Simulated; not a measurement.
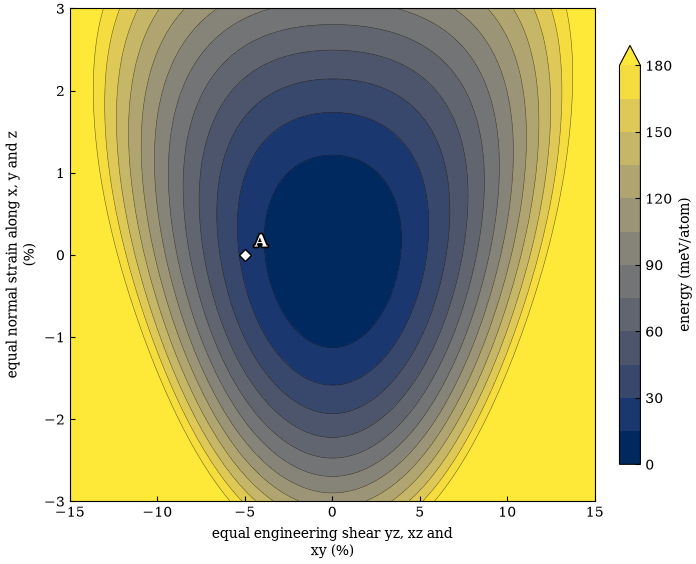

Pt (Fm-3m, No. 225; 1 atom in the cell). 
- The energy is mapped over two homogeneous strains (x, y and z along the cube axes).
- First axis: equal engineering shear yz, xz and xy. Second axis: equal normal strain along x, y and z.
- Nothing is relaxed (symmetry fixes all fractional coordinates).
- The scan uses a 7 × 7 grid.
- Points are written as (first, second).
- Energies are in meV/atom, from the lowest grid point.
- All numbers below come from an electronic-structure code, DFT PBE, scalar-relativistic, plane waves, PAW. Settings: cutoff 420 eV, k-mesh 20×20×20, gaussian smearing 0.15 eV, no spin polarisation.

Drawn: filled contours, one colour for all values above the top of the scale, the point A. Between grid points the surface is interpolated.

### Which way does the force act at A, and how strong is it?

A, at (−5 %, 0 %), is not a stationary point. The computed force is 11 meV/atom for each 1 % towards larger values of the first coordinate and 6.5 meV/atom for each 1 % towards larger values of the second coordinate.

PAW datasets: the set soft_1.

Timing: the run behind this took 13 min (wall time) on one thread of Arm Neoverse N1. Command: `dft run input.yaml --threads 1 --pin off --max-ram 2048MiB --backend cpu --events-out ev --progress --plain --runs-dir out`. The host was shared, so the time is rough. The program was a development build.
